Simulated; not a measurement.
**Energy of Mo3Si along a shift of atoms along one path**

System: Mo3Si (P4₂mc, 8 atoms in the cell).
Method: DFT PBEsol, scalar-relativistic, plane waves, PAW, no spin polarisation.

The 7 runs differ only in the geometry, by a shift of atoms along one path in a fixed cell. The shift s is measured from run 4: Mo6 moves along the Cartesian direction (0.00, −1.00, 0.00), and Si1, Si2, Mo3, Mo4, Mo5, Mo7 and Mo8 with it in fixed proportion. The structure derives from an entry of the Crystallography Open Database.

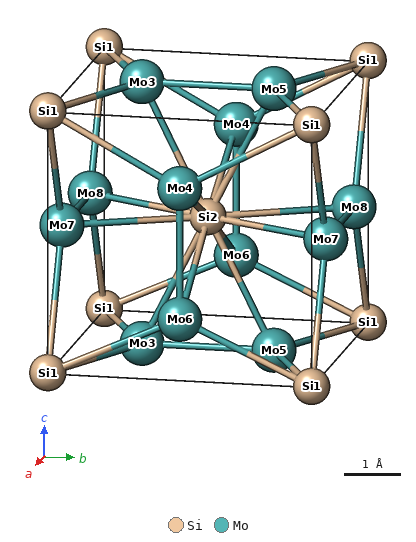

Figure 1. The structure of run 4 (ball-and-stick view of the cell of the calculation, set on other vectors, seen slightly off an axis; atoms are numbered from 1 in the order of the input). An atom can appear more than once, as a periodic image.

**Input of run 4**
```yaml
crystal:
  lattice:
    - [4.8615851677, 0.0, 0.0]
    - [0.0, 4.8615851677, 0.0]
    - [0.0, 0.0, 4.8615851677]
  atoms:
    - { symbol: Si, position: [0.0, 0.0047182617, 0.0] }
    - { symbol: Si, position: [0.5, 0.5047182617, 0.5] }
    - { symbol: Mo, position: [0.25, 0.0070230052, 0.5] }
    - { symbol: Mo, position: [0.5, 0.734572933, 0.0] }
    - { symbol: Mo, position: [0.75, 0.0070230052, 0.5] }
    - { symbol: Mo, position: [0.5, 0.234572933, 0.0] }
    - { symbol: Mo, position: [0.0, 0.5070230052, 0.75] }
    - { symbol: Mo, position: [0.0, 0.5070230052, 0.25] }
basis:
  ecutwfc: 420
kpoints:
  mp_grid: { grid: [8, 8, 8] }
hamiltonian:
  xc: pbesol
scf:
  occupations: { method: gaussian, width: 0.15 }
output:
  forces: true
  stress: true
  eigenvalues: true
```

Command:
```bash
dft run input.yaml --threads 2 --pin off --max-ram 5120MiB --backend cpu --events-out ev --progress --plain --runs-dir out
```

Lattice vectors (Å) and fractional positions of run 4:
```
   4.861585    0.000000    0.000000
   0.000000    4.861585    0.000000
   0.000000    0.000000    4.861585
Si  0.000000  0.004718  0.000000
Si  0.500000  0.504718  0.500000
Mo  0.250000  0.007023  0.500000
Mo  0.500000  0.734573  0.000000
Mo  0.750000  0.007023  0.500000
Mo  0.500000  0.234573  0.000000
Mo  0.000000  0.507023  0.750000
Mo  0.000000  0.507023  0.250000
```

Run 2 differs from it as follows:
```diff
-    - { symbol: Si, position: [0.0, 0.0047182617, 0.0] }
-    - { symbol: Si, position: [0.5, 0.5047182617, 0.5] }
-    - { symbol: Mo, position: [0.25, 0.0070230052, 0.5] }
-    - { symbol: Mo, position: [0.5, 0.734572933, 0.0] }
-    - { symbol: Mo, position: [0.75, 0.0070230052, 0.5] }
-    - { symbol: Mo, position: [0.5, 0.234572933, 0.0] }
-    - { symbol: Mo, position: [0.0, 0.5070230052, 0.75] }
-    - { symbol: Mo, position: [0.0, 0.5070230052, 0.25] }
+    - { symbol: Si, position: [0.0, -0.0094365234, 0.0] }
+    - { symbol: Si, position: [0.5, 0.4905634766, 0.5] }
+    - { symbol: Mo, position: [0.25, -0.0140460104, 0.5] }
+    - { symbol: Mo, position: [0.5, 0.780854134, 0.0] }
+    - { symbol: Mo, position: [0.75, -0.0140460104, 0.5] }
+    - { symbol: Mo, position: [0.5, 0.280854134, 0.0] }
+    - { symbol: Mo, position: [0.0, 0.4859539896, 0.75] }
+    - { symbol: Mo, position: [0.0, 0.4859539896, 0.25] }
```

**Results, with one run withheld**

```csv
run,shift s of Mo6 (Å),"free energy per atom, from the lowest run given (meV)",pressure (GPa),force along the path (eV/Å)
1,−0.3750,129.27,3.33,7.273
2,−0.2250,?,?,?
3,−0.0375,0.00,0.08,−0.831
4,0.0000,5.84,0.25,−1.659
5,0.0375,15.58,0.53,−2.503
6,0.1500,70.16,1.95,−5.323
7,0.1875,97.42,2.60,−6.310
```

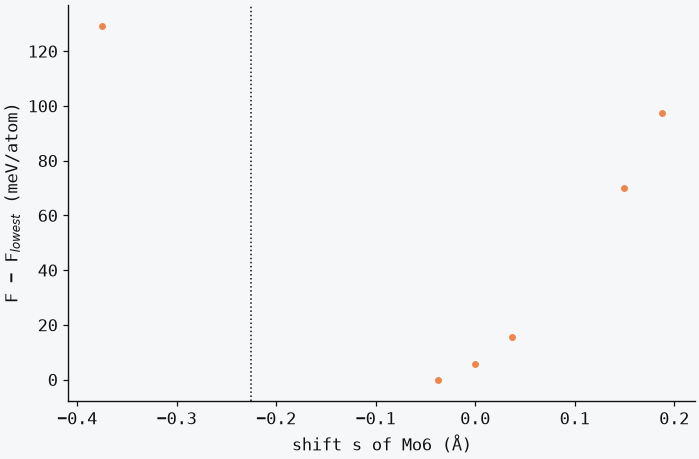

Figure 2. Free energy per atom of the runs given; the dotted line marks run 2.

Estimate the energy of run 2 from the others.

A cubic polynomial in the coordinate, fitted to the 6 runs given, misses them by at most 0.19 meV per atom. With x = s + 0.0063, it reads F = 4.4941 + 186.05 x + 1480.6 x² + 157.7 x³ (meV per atom). At run 2 it gives 32.97 meV per atom, and the run itself gives 29.38. The slope of the fit gives a force −dF/ds of 3.511 eV/Å along the path (summed over the atoms that move), and the printed forces give 3.397 eV/Å. The fit has its minimum at s = −0.0698 Å.

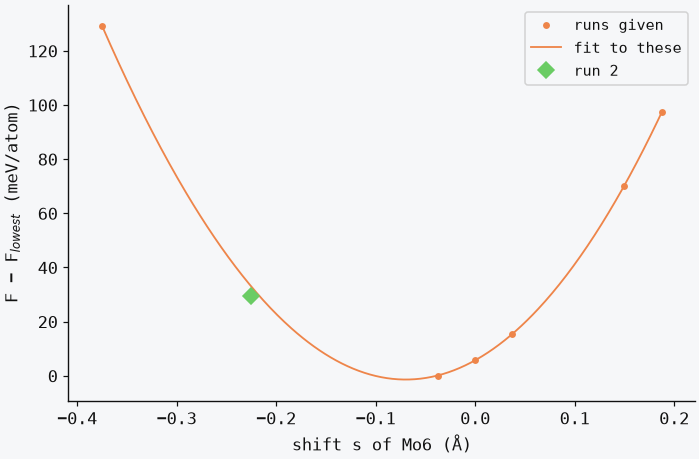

Figure 3. The fit and the withheld run.

**Output, shortened to warnings, some set-up lines, iterations and results (run 2)**
```
Basis set: ecut = 420 eV, 2205 PW (Γ), exchange–correlation on 72×72×72 points (8 copies of the dense FFT grid, shifted against one another)
Symmetry: 8 space group operations
k-points: 75 of 512 (time reversal used)
Initial density: superposition of atomic densities (neutral atoms: chi_scale 0, normalization atom), corrected by the library's trained network
[...]
SCF iter   1: F=—  HF=-30630.538720 eV  |F-HF|=—  |Δ(HF+E_count)|=         —  Δρ=5.91e-3  dr2=2.45e-2  ethr=1.77e-3  ⟨swp⟩=5.3  Hψ=14441  notcnv=0
SCF iter   2: F=—  HF=-30630.534041 eV  |F-HF|=—  |Δ(HF+E_count)|=   4.68e-3  Δρ=3.13e-3  dr2=6.59e-3  ethr=2.66e-5  ⟨swp⟩=2.7  Hψ=7972  notcnv=0
SCF iter   3: F=—  HF=-30630.532416 eV  |F-HF|=—  |Δ(HF+E_count)|=   1.62e-3  Δρ=4.15e-4  dr2=1.63e-4  ethr=7.16e-6  ⟨swp⟩=2.8  Hψ=7390  notcnv=0
SCF iter   4: F=—  HF=-30630.532389 eV  |F-HF|=—  |Δ(HF+E_count)|=   2.72e-5  Δρ=5.31e-5  dr2=2.99e-6  ethr=1.78e-7  ⟨swp⟩=2.0  Hψ=5609  notcnv=0
SCF iter   5: F=—  HF=-30630.532357 eV  |F-HF|=—  |Δ(HF+E_count)|=   3.20e-5  Δρ=9.33e-6  dr2=5.27e-8  ethr=3.25e-9  ⟨swp⟩=2.0  Hψ=5883  notcnv=0
SCF iter   6: F=-30630.532357 eV  HF=-30630.532357 eV  |F-HF|=5.97e-10  |Δ(HF+E_count)|=   2.16e-9  Δρ=1.47e-6  dr2=1.60e-9  ethr=5.73e-11  ⟨swp⟩=6.2  Hψ=14860  notcnv=0
SCF 1 converged in 6 iterations: F = -30630.532357 eV  dr2 = 1.60e-9
SCF converged after 6 iterations
Free energy (F): -30630.532357 eV
Harris-Foulkes:  -30630.532357 eV  (|F-HF|=5.97e-10)
Internal energy: -30630.485526 eV  (E = F + TS)
E sigma→0 (E₀):  -30630.508942 eV
Entropy (-TS):   -0.046831 eV (-5.854 meV/atom)
Fermi energy:    19.978579 eV
--- Per-component energies (eV) ---
  E_band       = -318.675684
  E_kinetic    = 2750.751444
  E_local      = -5462.131718  (includes V_loc(G=0)·N_el)
  E_nonlocal   = 921.171222
  E_hartree    = 1913.497760
  E_xc         = -1212.538188
  E_vxc        = -1476.215413  (∫ρ·V_xc dr)
  E_paw        = -19863.319911  (= ΣΔE_a)
  E_vpaw       = -879.246200  (= ΣTr[D̂ρ^β])
  E_aug_tail   = 0.000241  (compensation charges beyond the density's cutoff)
  E_ewald      = -9679.235292
  E_core_change = 1.318917  (= ΣΔE_core)
  E_smearing   = -0.046831  (= −TS)
  E_closure    = 0.000000  (closes the sum)
  Σ components = -30630.532357   (vs F -30630.532357, Δ=0.00e0)
--- Forces (eV/Å), atoms counted from 1 ---
  atom   1  Si     0.00000000     0.10444166     0.00000000
  atom   2  Si    -0.00000000     0.10444166     0.00000000
  atom   3  Mo    -0.02379560     0.53671573     0.00000000
  atom   4  Mo    -0.00000000    -1.17787829     0.00000000
  atom   5  Mo     0.02379560     0.53671573     0.00000000
  atom   6  Mo     0.00000000    -1.17787829     0.00000000
  atom   7  Mo     0.00000000     0.53671573    -0.02379560
  atom   8  Mo     0.00000000     0.53671573     0.02379560
  max |Σ_I F_I| component: 1.03e-5 eV/Å
--- Stress (GPa, compression-positive) ---
        1.030576       0.000000       0.000000
        0.000000       0.651141       0.000000
        0.000000       0.000000       1.030576
  P = ⅓ Tr σ = 0.9041 GPa (9.041 kbar)
```

Timing: 7 timed runs behind this (PBEsol single point; inputs of 8 atoms) took 52 to 72 s of wall time each (median 70 s), on 2 threads of AMD EPYC (Zen 3). The hosts were shared, so the times are rough. The program was a development build.
